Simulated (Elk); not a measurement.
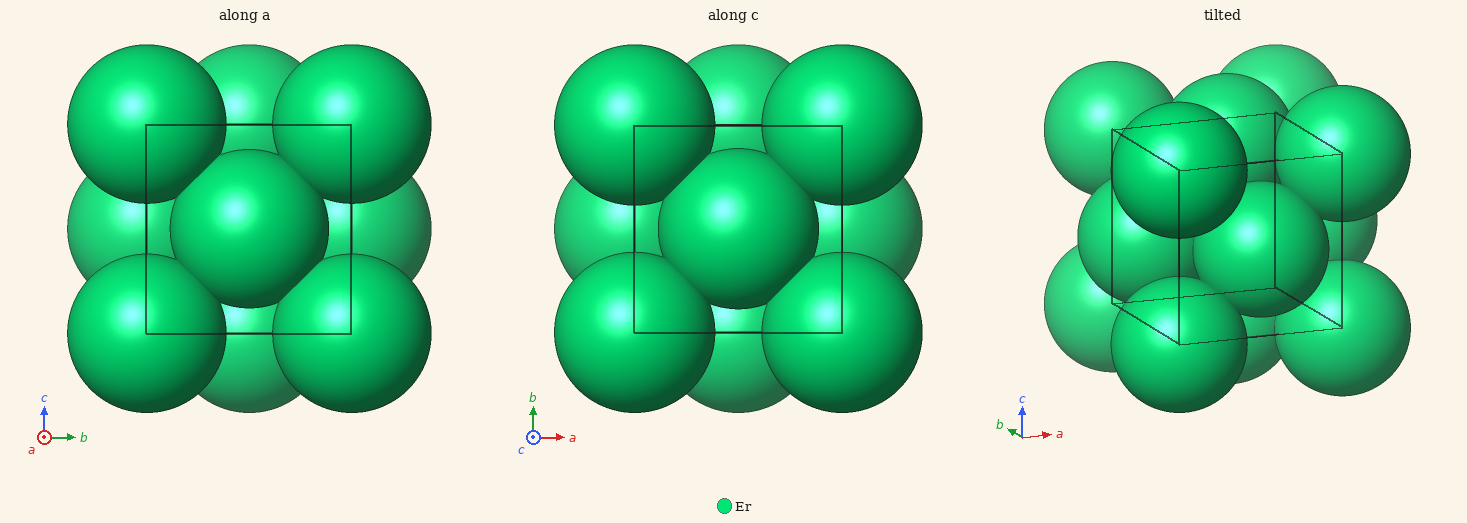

Crystal structure, space-filling style, seen along the a axis, along the c axis and slightly off an axis. Atoms at the boundary of the drawn cell (a repeat of the simulation cell) (the box) are drawn once for each face, edge or corner they touch.

Edges and angles: a = 4.86 Å, b = 4.86 Å, c = 4.96 Å, α = 90.00°, β = 90.00°, γ = 90.00°.

How many atoms make up the cell?

4 (erbium), counting shared atoms by their share.

Name the symmetric structure of which this is a distorted version.

Strictly the space group is I4/mmm (No. 139, within 0.01 Å). It is a distorted form of a face-centred cubic structure, space group Fm-3m (No. 225) within 0.25 Å: face-centred cubic (Cu type).

Its origin is a structure listed in the Materials Project. The cell was then strained or its atoms displaced on purpose. An electronic-structure calculation with Elk was run on it.

Run time: the Elk run behind this took 3 min (wall time) on one thread (processor not recorded).
